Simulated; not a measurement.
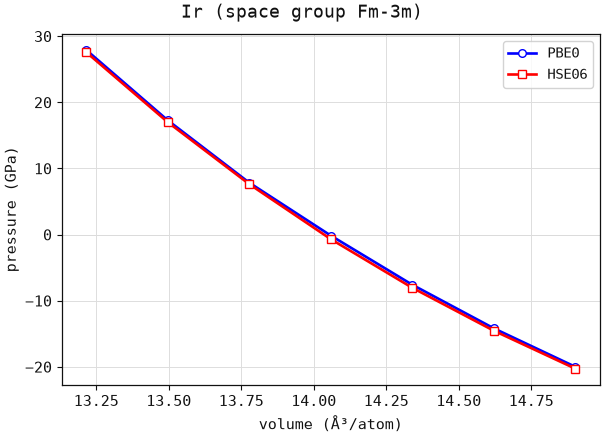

Plotted: pressure against volume, with one curve for each functional, for Ir (space group Fm-3m).

Method: plane-wave DFT, no spin polarisation; energies at scaled volumes of the given cell, shape and fractions fixed, counted from the fit's minimum, third-order Birch-Murnaghan fit. All runs: no spin polarisation.

k mesh 8×8×8; occupations Fermi–Dirac; smearing width 0.05 eV; potentials built-in PAW; wave cutoff 420 eV; density cutoff 1680 eV.

**For PBE0: read off the course of the pressure.**

It falls from 27.92 GPa at volume 13.22 Å³/atom to −20.01 GPa at 14.90 Å³/atom, and changes sign near 14.05 Å³/atom.

**For HSE06: what does the pressure do across the range?**

It falls from 27.58 GPa at volume 13.22 Å³/atom to −20.29 GPa at 14.90 Å³/atom, and changes sign near 14.04 Å³/atom.

Caveats: coarse k mesh.

Run times: 16 timed runs behind this took 13 s to 2.3 min of wall time each (median 20 s), on 2 threads of AMD EPYC 7R13 (Zen 3), plus one NVIDIA H100 GPU for 14 of the runs. The hosts were shared, and the program was a development build.
